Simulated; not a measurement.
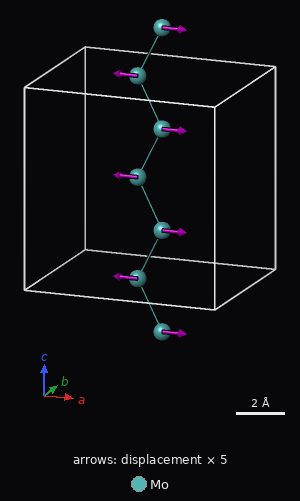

This is a relaxation of a wire of composition Mo. The starting structure is drawn; purple arrows show the displacements (the part carried along by the change of the cell is left out), magnified 5 times.

Style: ball-and-stick. Shown: the 2 repeat of the cell, with the vacuum cut short, slightly off an axis.

Case: zigzag chain of atoms.

These are results of DFT PBE, scalar-relativistic, plane waves, PAW, not measurements. Settings: plane-wave cutoff 420 eV; k-point mesh 1 × 1 × 15; occupations gaussian; smearing width 0.05 eV; collinear spin; cell relaxed at fixed a, b, alpha, beta, gamma; force threshold 0.01 eV/Å; at most 45 steps.

**Describe the change and its energy.**

After 8 accepted moves (9 points after the start) the energy has fallen by 3.254 eV per cell of the calculation. Largest force component: 1.1 eV/Å at the start, 0.0097 eV/Å at the end. At 1 point the geometry stayed and the basis and grid were re-selected for the new cell (energy shift of 1.3 meV per cell of the calculation at most each time). The largest moves relative to the structure's centre, 0.24 Å, are those of Mo atoms. Along the periodic axis the drawn cell goes c 8.868 → 6.189 Å (−30.2 %). Among the contacts that change: Mo–Mo 2.479 → 2.216 Å. Among the angles between lasting bonds that change: Mo–Mo–Mo 126.9° → 88.6°. The program noted that the starting moments weren't kept. The run may lie on a higher electronic state than the lowest, so the end point isn't shown to be the ground-state structure.

Limits of the set-up: the k-point mesh may be coarse for a cell with partly filled bands.

Run time: a run of the PBE cell relaxation behind this (2 atoms in its input) took 70 s on 2 threads of Arm Neoverse V2, with a peak memory of 0.62 GiB. Launch command: `dft run input.yaml --threads 2 --pin off --max-ram 5120MiB --backend cpu --events-out ev --progress --plain --runs-dir out`. The host was shared, and the program was a development build.
